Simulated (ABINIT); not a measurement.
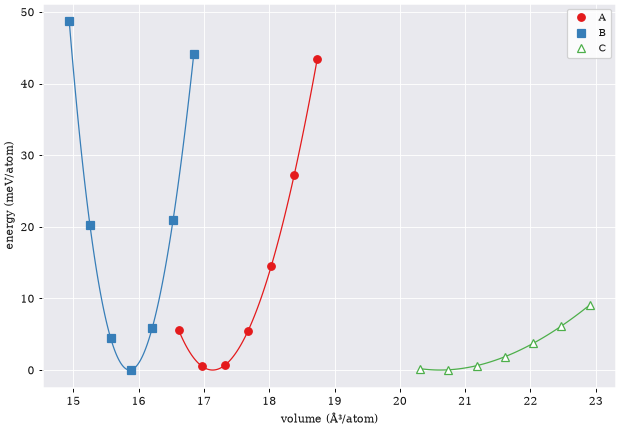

The picture above shows the energy against volume, with one curve for each element, for Li, Mo and Ti (all in space group Im-3m (No. 229)). The labels are replaced by letters.

Method: plane-wave DFT, no spin polarisation; energies at scaled volumes of the given cell, shape and fractions fixed, counted from the fit's minimum, third-order Birch-Murnaghan fit (ABINIT 10.8.3). Level: BP86.

- occupations: Fermi–Dirac
- smearing width: 0.05 eV
- potentials: JTH PAW PBE v2.0
- wave cutoff: 408.2 eV

Q: Which letter stands for which compound?

A: A: Ti; B: Mo; C: Li.

Limits of the calculation: pressures at fixed basis lie under the slope of the energies.

Cost: 3 timed runs behind this (BP86 equation of state) took 19 to 58 s of wall time each, on one thread of various Arm Neoverse processors. Launch command: `abinit run.abi > log 2>&1`. The hosts were shared, so the times are rough.
